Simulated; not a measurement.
# CoPdO2: band-structure calculation (part 2 of 3)

CoPdO2 (R-3m, 4 atoms in the cell); DFT with PBE, PAW plane waves, Ueff = 5.44 eV on Co d; cutoff 420 eV, 7×7×7 k-mesh, Methfessel–Paxton smearing of 0.0325 eV, non-collinear spins. The structure derives from an entry of the Crystallography Open Database.

Geometry of the input (Å; fractional positions):
```
1.4339  2.4836  0.0000
-1.4339  2.4836  0.0000
0.0000  -1.6558  6.0079
Pd 0.0000  0.0000  0.0000
Co 0.5000  0.5000  0.5000
O  0.1121  0.1121  0.3365
O  0.8879  0.8879  0.6635
```

### The program's output, continued
```
SCF iter   1: F=—  HF=-13228.565997 eV  |F-HF|=—  |Δ(HF+E_count)|=         —  Δρ=4.46e-2  dr2=5.47e-2  dr2_m=1.02e-1  ethr=1.17e-4  |M|=2.27e-1 ∫|m|=2.55e-1 μB  |m|>n=8.2e-4 m-floor=0.0e0 τ_xc=1.7e-4  β_m=0.30  ⟨swp⟩=3.0  Hψ=26316  notcnv=0
preconditioner: auto → Kerker (q_TF=auto, 2.771 Å⁻¹)  [metal: Δε(μ)=0.003 eV  Ē_g=10.921 eV  σ=0.033 eV  W_gap=0.08  n_scr=16 (ndim 8)  ℏωp=31.6 eV  f_vac=0.017  D(μ)=2.24/eV (n_scr^D=28)]
spin=Noncollinear: Kerker preconditioning applied to the charge; magnetization (m_x, m_y, m_z) channels mix plain (no charge-response kernel on spin).
SCF iter   2: F=—  HF=-13228.903749 eV  |F-HF|=—  |Δ(HF+E_count)|=   3.38e-1  S|Δr|=    0.00e0  Δρ=3.16e-2  dr2=2.65e-2  dr2_m=5.04e-2  ethr=1.16e-4  |M|=2.26e-1 ∫|m|=2.49e-1 μB  |m|>n=1.9e-4 m-floor=0.0e0 τ_xc=1.6e-4  β_m=0.30  ⟨swp⟩=2.1  Hψ=9365  notcnv=0
SCF iter   3: F=—  HF=-13229.271170 eV  |F-HF|=—  |Δ(HF+E_count)|=   3.67e-1  S|Δr|=    0.00e0  Δρ=1.53e-2  dr2=1.80e-3  dr2_m=2.47e-2  ethr=5.65e-5  |M|=2.26e-1 ∫|m|=2.43e-1 μB  |m|>n=0.0e0 m-floor=0.0e0 τ_xc=7.6e-5  β_m=0.30  ⟨swp⟩=2.4  Hψ=10036  notcnv=0
SCF iter   4: F=—  HF=-13229.361986 eV  |F-HF|=—  |Δ(HF+E_count)|=   9.08e-2  S|Δr|=    0.00e0  Δρ=1.07e-2  dr2=5.20e-4  dr2_m=1.22e-2  ethr=3.83e-6  |M|=2.26e-1 ∫|m|=2.41e-1 μB  |m|>n=0.0e0 m-floor=0.0e0 τ_xc=2.2e-5  β_m=1.00  ⟨swp⟩=2.0  Hψ=10475  notcnv=0
SCF iter   5: F=—  HF=-13229.446687 eV  |F-HF|=—  |Δ(HF+E_count)|=   8.47e-2  S|Δr|=    0.00e0  Δρ=5.37e-4  dr2=6.42e-5  dr2_m=9.62e-6  ethr=1.11e-6  |M|=2.26e-1 ∫|m|=2.39e-1 μB  |m|>n=0.0e0 m-floor=0.0e0 τ_xc=3.3e-6  β_m=1.00  ⟨swp⟩=2.0  Hψ=11600  notcnv=0
SCF iter   6: F=—  HF=-13229.446820 eV  |F-HF|=—  |Δ(HF+E_count)|=   1.32e-4  S|Δr|=    0.00e0  Δρ=3.03e-4  dr2=2.02e-5  dr2_m=7.04e-7  ethr=1.37e-7  |M|=2.26e-1 ∫|m|=2.39e-1 μB  |m|>n=0.0e0 m-floor=0.0e0 τ_xc=5.7e-7  β_m=0.30  ⟨swp⟩=2.0  Hψ=10508  notcnv=0
SCF iter   7: F=—  HF=-13229.446819 eV  |F-HF|=—  |Δ(HF+E_count)|=   6.07e-7  S|Δr|=    0.00e0  Δρ=1.08e-4  dr2=4.91e-6  dr2_m=1.23e-6  ethr=4.29e-8  |M|=2.26e-1 ∫|m|=2.39e-1 μB  |m|>n=0.0e0 m-floor=0.0e0 τ_xc=1.9e-6  β_m=0.30  ⟨swp⟩=2.0  Hψ=9508  notcnv=0
SCF iter   8: F=—  HF=-13229.446821 eV  |F-HF|=—  |Δ(HF+E_count)|=   1.64e-6  S|Δr|=    0.00e0  Δρ=1.24e-4  dr2=2.94e-6  dr2_m=1.56e-6  ethr=1.05e-8  |M|=2.26e-1 ∫|m|=2.39e-1 μB  |m|>n=0.0e0 m-floor=0.0e0 τ_xc=6.2e-7  β_m=0.30  ⟨swp⟩=2.0  Hψ=10408  notcnv=0
SCF iter   9: F=—  HF=-13229.446824 eV  |F-HF|=—  |Δ(HF+E_count)|=   3.39e-6  S|Δr|=    0.00e0  Δρ=1.31e-4  dr2=1.60e-6  dr2_m=1.82e-6  ethr=6.26e-9  |M|=2.26e-1 ∫|m|=2.40e-1 μB  |m|>n=0.0e0 m-floor=0.0e0 τ_xc=3.8e-7  β_m=0.30  ⟨swp⟩=2.0  Hψ=10233  notcnv=0
SCF iter  10: F=—  HF=-13229.446826 eV  |F-HF|=—  |Δ(HF+E_count)|=   1.49e-6  S|Δr|=    0.00e0  Δρ=1.33e-4  dr2=9.31e-7  dr2_m=1.88e-6  ethr=3.40e-9  |M|=2.26e-1 ∫|m|=2.40e-1 μB  |m|>n=0.0e0 m-floor=0.0e0 τ_xc=2.4e-7  β_m=0.30  ⟨swp⟩=2.0  Hψ=8429  notcnv=0
SCF iter  11: F=—  HF=-13229.446827 eV  |F-HF|=—  |Δ(HF+E_count)|=   1.05e-6  S|Δr|=    0.00e0  Δρ=1.34e-4  dr2=5.82e-7  dr2_m=1.89e-6  ethr=1.98e-9  |M|=2.26e-1 ∫|m|=2.40e-1 μB  |m|>n=0.0e0 m-floor=0.0e0 τ_xc=2.1e-7  β_m=0.30  ⟨swp⟩=2.1  Hψ=8629  notcnv=0
SCF iter  12: F=—  HF=-13229.446828 eV  |F-HF|=—  |Δ(HF+E_count)|=   1.13e-6  S|Δr|=    0.00e0  Δρ=1.25e-4  dr2=2.34e-6  dr2_m=1.64e-6  ethr=1.24e-9  |M|=2.26e-1 ∫|m|=2.40e-1 μB  |m|>n=0.0e0 m-floor=0.0e0 τ_xc=1.5e-7  β_m=0.30  ⟨swp⟩=2.0  Hψ=10440  notcnv=0
SCF iter  13: F=—  HF=-13229.446828 eV  |F-HF|=—  |Δ(HF+E_count)|=   4.66e-7  S|Δr|=    0.00e0  Δρ=1.24e-4  dr2=9.39e-8  dr2_m=1.63e-6  ethr=2.13e-10  |M|=2.26e-1 ∫|m|=2.40e-1 μB  |m|>n=0.0e0 m-floor=0.0e0 τ_xc=9.7e-8  β_m=0.30  ⟨swp⟩=6.3  Hψ=35599  notcnv=0
SCF iter  14: F=—  HF=-13229.446829 eV  |F-HF|=—  |Δ(HF+E_count)|=   6.53e-7  S|Δr|=    0.00e0  Δρ=1.20e-4  dr2=1.13e-8  dr2_m=1.52e-6  ethr=2.00e-10  |M|=2.26e-1 ∫|m|=2.41e-1 μB  |m|>n=0.0e0 m-floor=0.0e0 τ_xc=5.2e-8  β_m=0.30  ⟨swp⟩=7.0  Hψ=30762  notcnv=0
SCF iter  15: F=—  HF=-13229.446830 eV  |F-HF|=—  |Δ(HF+E_count)|=   5.96e-7  S|Δr|=    0.00e0  Δρ=1.14e-4  dr2=5.87e-9  dr2_m=1.38e-6  ethr=2.40e-11  |M|=2.26e-1 ∫|m|=2.41e-1 μB  |m|>n=0.0e0 m-floor=0.0e0 τ_xc=2.7e-7  β_m=0.30  ⟨swp⟩=8.0  Hψ=33491  notcnv=0
Mixer restart at iter 15: flushing history
spin-set hold released at iteration 15 (site moments' squared step at or under half its running peak, from the soft ceiling on): the magnetisation degrees of freedom join the quasi-Newton model from the next iteration; the mixer history was flushed
SCF iter  16: F=—  HF=-13229.446830 eV  |F-HF|=—  |Δ(HF+E_count)|=   5.17e-7  S|Δr|=    0.00e0  Δρ=1.09e-4  dr2=2.69e-8  dr2_m=1.25e-6  ethr=1.25e-11  |M|=2.26e-1 ∫|m|=2.41e-1 μB  |m|>n=0.0e0 m-floor=0.0e0 τ_xc=1.2e-7  β_m=0.27  ⟨swp⟩=7.0  Hψ=30391  notcnv=0
SCF iter  17: F=—  HF=-13229.446831 eV  |F-HF|=—  |Δ(HF+E_count)|=   1.16e-6  S|Δr|=    0.00e0  Δρ=7.44e-5  dr2=3.64e-7  dr2_m=5.84e-7  ethr=1.25e-11  |M|=2.26e-1 ∫|m|=2.42e-1 μB  |m|>n=0.0e0 m-floor=0.0e0 τ_xc=3.1e-9  β_m=0.27  ⟨swp⟩=9.1  Hψ=38718  notcnv=0
SCF iter  18: F=—  HF=-13229.446833 eV  |F-HF|=—  |Δ(HF+E_count)|=   2.19e-6  S|Δr|=    0.00e0  Δρ=3.82e-5  dr2=5.14e-8  dr2_m=1.54e-7  ethr=1.25e-11  |M|=2.26e-1 ∫|m|=2.43e-1 μB  |m|>n=0.0e0 m-floor=0.0e0 τ_xc=9.8e-8  β_m=0.73  ⟨swp⟩=5.0  Hψ=36399  notcnv=0
SCF iter  19: F=—  HF=-13229.446834 eV  |F-HF|=—  |Δ(HF+E_count)|=   3.60e-7  S|Δr|=    0.00e0  Δρ=1.97e-5  dr2=1.00e-7  dr2_m=7.26e-9  ethr=1.25e-11  |M|=2.26e-1 ∫|m|=2.43e-1 μB  |m|>n=0.0e0 m-floor=0.0e0 τ_xc=2.0e-8  β_m=0.86  ⟨swp⟩=9.0  Hψ=37050  notcnv=0
iter 20 did not close the SCF: its close was put off for a magnetic moment that had not settled (scf_convergence_deferred on its scf_iter line)
SCF iter  20: F=-13229.446833 eV  HF=-13229.446833 eV  |F-HF|=2.72e-9  |Δ(HF+E_count)|=   8.67e-7  S|Δr|=    0.00e0  Δρ=6.12e-6  dr2=8.40e-9  dr2_m=3.95e-9  ethr=1.25e-11  |M|=2.26e-1 ∫|m|=2.43e-1 μB  |m|>n=0.0e0 m-floor=0.0e0 τ_xc=1.5e-17  β_m=0.93  ⟨swp⟩=5.0  Hψ=33376  notcnv=0
iter 21 did not close the SCF: its close was put off for a magnetic moment that had not settled (scf_convergence_deferred on its scf_iter line)
SCF iter  21: F=-13229.446833 eV  HF=-13229.446833 eV  |F-HF|=3.32e-8  |Δ(HF+E_count)|=   3.84e-8  S|Δr|=    0.00e0  Δρ=1.20e-5  dr2=4.52e-8  dr2_m=2.38e-9  ethr=1.25e-11  |M|=2.26e-1 ∫|m|=2.43e-1 μB  |m|>n=0.0e0 m-floor=0.0e0 τ_xc=5.3e-17  β_m=0.97  ⟨swp⟩=5.0  Hψ=33147  notcnv=0  recentre
iter 22 did not close the SCF: its close was put off for a magnetic moment that had not settled (scf_convergence_deferred on its scf_iter line)
SCF iter  22: F=-13229.446833 eV  HF=-13229.446833 eV  |F-HF|=1.53e-8  |Δ(HF+E_count)|=   2.07e-8  S|Δr|=    0.00e0  Δρ=7.63e-6  dr2=2.27e-8  dr2_m=1.55e-9  ethr=1.25e-11  |M|=2.26e-1 ∫|m|=2.43e-1 μB  |m|>n=0.0e0 m-floor=0.0e0 τ_xc=2.0e-17  β_m=0.84  ⟨swp⟩=5.1  Hψ=32310  notcnv=0
iter 23 did not close the SCF: its close was put off for a magnetic moment that had not settled (scf_convergence_deferred on its scf_iter line)
SCF iter  23: F=-13229.446833 eV  HF=-13229.446833 eV  |F-HF|=2.08e-8  |Δ(HF+E_count)|=   3.37e-8  S|Δr|=    0.00e0  Δρ=8.70e-6  dr2=2.65e-8  dr2_m=3.88e-10  ethr=1.25e-11  |M|=2.26e-1 ∫|m|=2.43e-1 μB  |m|>n=0.0e0 m-floor=0.0e0 τ_xc=1.2e-17  β_m=0.92  ⟨swp⟩=5.0  Hψ=32941  notcnv=0
iter 24 did not close the SCF: its close was put off for a magnetic moment that had not settled (scf_convergence_deferred on its scf_iter line)
SCF iter  24: F=-13229.446833 eV  HF=-13229.446833 eV  |F-HF|=6.65e-9  |Δ(HF+E_count)|=   7.93e-9  S|Δr|=    0.00e0  Δρ=4.07e-6  dr2=7.85e-9  dr2_m=1.41e-10  ethr=1.25e-11  |M|=2.26e-1 ∫|m|=2.43e-1 μB  |m|>n=0.0e0 m-floor=0.0e0 τ_xc=2.4e-17  β_m=0.96  ⟨swp⟩=5.0  Hψ=30013  notcnv=0
iter 25 did not close the SCF: its close was put off for a magnetic moment that had not settled (scf_convergence_deferred on its scf_iter line)
SCF iter  25: F=-13229.446833 eV  HF=-13229.446833 eV  |F-HF|=1.07e-10  |Δ(HF+E_count)|=   3.47e-9  S|Δr|=    0.00e0  Δρ=1.06e-6  dr2=6.66e-10  dr2_m=1.13e-10  ethr=1.25e-11  |M|=2.26e-1 ∫|m|=2.43e-1 μB  |m|>n=0.0e0 m-floor=0.0e0 τ_xc=1.9e-17  β_m=0.98  ⟨swp⟩=4.7  Hψ=30122  notcnv=0
iter 26 did not close the SCF: its close was put off for a magnetic moment that had not settled (scf_convergence_deferred on its scf_iter line)
SCF iter  26: F=-13229.446833 eV  HF=-13229.446833 eV  |F-HF|=2.09e-10  |Δ(HF+E_count)|=   1.97e-9  S|Δr|=    0.00e0  Δρ=9.47e-7  dr2=1.21e-10  dr2_m=9.46e-11  ethr=1.42e-12  |M|=2.26e-1 ∫|m|=2.43e-1 μB  |m|>n=0.0e0 m-floor=0.0e0 τ_xc=8.3e-18  β_m=0.99  ⟨swp⟩=4.0  Hψ=30353  notcnv=0
SCF iter  27: F=-13229.446833 eV  HF=-13229.446833 eV  |F-HF|=1.20e-10  |Δ(HF+E_count)|=   1.51e-9  S|Δr|=    0.00e0  Δρ=7.23e-7  dr2=6.09e-11  dr2_m=5.52e-11  ethr=1.00e-12  |M|=2.26e-1 ∫|m|=2.43e-1 μB  |m|>n=0.0e0 m-floor=0.0e0 τ_xc=3.8e-17  ⟨swp⟩=4.2  Hψ=28440  notcnv=0
SCF 1 converged in 27 iterations: F = -13229.446833 eV  dr2 = 6.09e-11
  greatest PAW one-centre occupation: 1.000 electrons in one spin orbital (limit 2), on the Co atom at site 1 (counted from 0), in its partial waves of l = 0
```

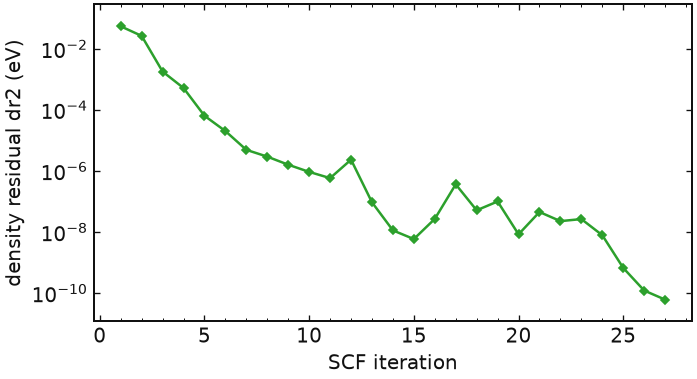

Convergence of the self-consistent field: density residual dr2 against the SCF iteration. The residual falls unevenly and jumps up by a factor of two or more 4 times on the way down.

```
NSCF: frozen V_eff on 64 k-points
SCF converged after 27 iterations
Stability not checked: this state was not tested for a lower state beside it, because cold or Methfessel-Paxton smearing, or corrected tetrahedra, fill the levels in a way that the test cannot read (fill_not_monotonic; see scf.lower_state_search)
Magnetization: |M| = 0.2262 μB,  M = (+0.0000, +0.0601, -0.2181) μB
Absolute magnetization: 0.2454 μB (∫|m|, with the PAW one-centre terms)
Moment direction: held on its axis by an average over the rotations of spin about it
  site 0: m = (+0.0000, +0.0406, -0.1474) μB, |m| = 0.1529 μB  (R = 0.83 Å)
  site 1: m = (+0.0000, +0.0092, -0.0333) μB, |m| = 0.0346 μB  (R = 0.79 Å)
  site 2: m = (+0.0000, +0.0004, -0.0015) μB, |m| = 0.0015 μB  (R = 0.79 Å)
  site 3: m = (+0.0000, +0.0004, -0.0015) μB, |m| = 0.0015 μB  (R = 0.79 Å)
Free energy (F): -13229.446833 eV
Harris-Foulkes:  -13229.446833 eV  (|F-HF|=1.20e-10)
Internal energy: -13229.446850 eV  (E = F + TS)
E sigma→0 (E₀):  -13229.446837 eV
Entropy (-TS):   0.000017 eV (0.004 meV/atom)
Fermi energy:    14.035676 eV
--- Per-component energies (eV) ---
  E_band       = -540.241780
  E_kinetic    = 1309.992982
  E_local      = -6120.084296  (includes V_loc(G=0)·N_el)
  E_nonlocal   = 767.604219
  E_hartree    = 2499.360967
  E_xc         = -472.255282
  E_vxc        = -601.232953  (∫ρ·V_xc dr)
  E_hubbard    = 2.584002  (on-site DFT+U / exact-exchange correction)
  E_vhub       = -14.758968  (the Hubbard potential's part of the band-sum identity)
  E_paw        = -5577.280168  (= ΣΔE_a)
  E_vpaw       = -880.490195  (= ΣTr[D̂ρ^β])
  E_aug_tail   = 0.004984  (compensation charges beyond the density's cutoff)
  E_ewald      = -5639.374259
  E_smearing   = 0.000017  (= −TS)
  E_closure    = -0.000000  (closes the sum)
  Σ components = -13229.446833   (vs F -13229.446833, Δ=0.00e0)
--- Hubbard shell moments (per corrected site; Tr N, ν in electrons; μ in μ_B) ---
  shell 0: Tr N=7.3261  μ_S=(+0.0000, +0.0093, -0.0339)  μ_L=(+0.0000, +0.0000, +0.0000)  μ=(+0.0000, +0.0093, -0.0339)  ν=0.0000 along (+0.000, +0.266, -0.964)
--- Forces (eV/Å), atoms counted from 1 ---
  atom   1  Pd     0.00000000     0.00000000     0.00000000
  atom   2  Co     0.00000000     0.00000000     0.00000000
  atom   3  O     -0.00000000    -0.00001065    -0.06305907
  atom   4  O      0.00000000     0.00001065     0.06305907
  max |Σ_I F_I| component: 1.69e-21 eV/Å
--- Stress (GPa, compression-positive) ---
       -0.282929       0.000000       0.000000
        0.000000      -0.282784       0.000056
        0.000000       0.000054      -4.100356
  P = ⅓ Tr σ = -1.5554 GPa (-15.554 kbar)
--- Band table (eV; the first three rows and the last of 100) ---
  k-point 0: bands = ["-81.6074", "-81.5605", "-70.5815", "-70.4333", "-44.8843", "-44.8843", "-44.8503", "-44.8502", "-44.8165", "-44.7467", "-36.6694", "-36.4941", "-36.0180", "-36.0180", "-35.8786", "-35.8786", "-6.4913", "-6.4871", "-4.7022", "-4.6984", "5.3188", "5.3498", "8.0499", "8.0501", "8.0519", "8.0521", "8.8691", "9.0185", "10.2399", "10.2401", "10.3312", "10.3314", "10.3913", "10.4018", "10.9058", "10.9342", "11.3653", "11.3654", "11.5081", "11.5082", "11.5296", "11.5296", "11.5318", "11.5318", "12.4588", "12.4588", "12.5433", "12.5433", "16.3224", "16.3224", "16.4050", "16.4051", "16.6605", "16.7645", "20.4279", "20.4403", "23.0657", "23.0879"]
```

Time and hardware: the run behind this (4 atoms in its input) took 2.4 min of wall time on 2 threads of Arm Neoverse V2. Command: `dft run input.yaml --threads 2 --pin off --max-ram 5120MiB --backend cpu --events-out ev --progress --plain --runs-dir out`. The host was shared, so the time is rough. The program was a development build.
